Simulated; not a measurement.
```cif
data_structure
_symmetry_space_group_name_H-M 'P 1'
_symmetry_Int_Tables_number 1
_cell_length_a 6.6946
_cell_length_b 6.6946
_cell_length_c 4.6225
_cell_angle_alpha 90.000
_cell_angle_beta 90.000
_cell_angle_gamma 120.000
_cell_volume 179.41
loop_
_atom_site_label
_atom_site_type_symbol
_atom_site_fract_x
_atom_site_fract_y
_atom_site_fract_z
_atom_site_occupancy
La1 La 0.33333 0.66667 0.25000 1
La2 La 0.66667 0.33333 0.75000 1
Al1 Al 0.86446 0.72893 0.25000 1
Al2 Al 0.13554 0.86446 0.75000 1
Al3 Al 0.72893 0.86446 0.75000 1
Al4 Al 0.27107 0.13554 0.25000 1
Al5 Al 0.86446 0.13554 0.25000 1
Al6 Al 0.13554 0.27107 0.75000 1
```

Space group P6_3/mmc. The cell comes from a database of computed structures, not from a measurement.

The calculation used an electronic-structure code, DFT PBE, scalar-relativistic, plane waves, PAW.

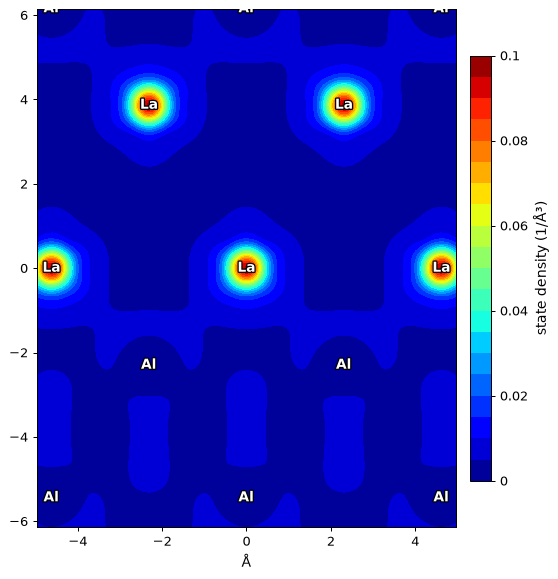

LaAl₃. Density of the Kohn–Sham states from 0.0 to +1.2 eV about the Fermi level (the empty states just over the Fermi level), scaled to one electron a cell: a map on the (110) plane of the conventional cell.

The plotted fields are those of the smooth pseudo-waves, so they aren't physical inside the PAW spheres.

Q: Describe these states.

A: Löwdin projections on the PAW files' atomic orbitals give Al 3p (40 %), La 5d (30 %) and La 4f (20 %) (semilocal functionals place f levels too near the Fermi level). In space (atomic cells sized by Bader volumes) the density divides as Al about 60 % and La about 40 %.

Run time: 7.3 s on 2 threads of Arm Neoverse V1, with other jobs on the host, peak memory 0.5 GiB.
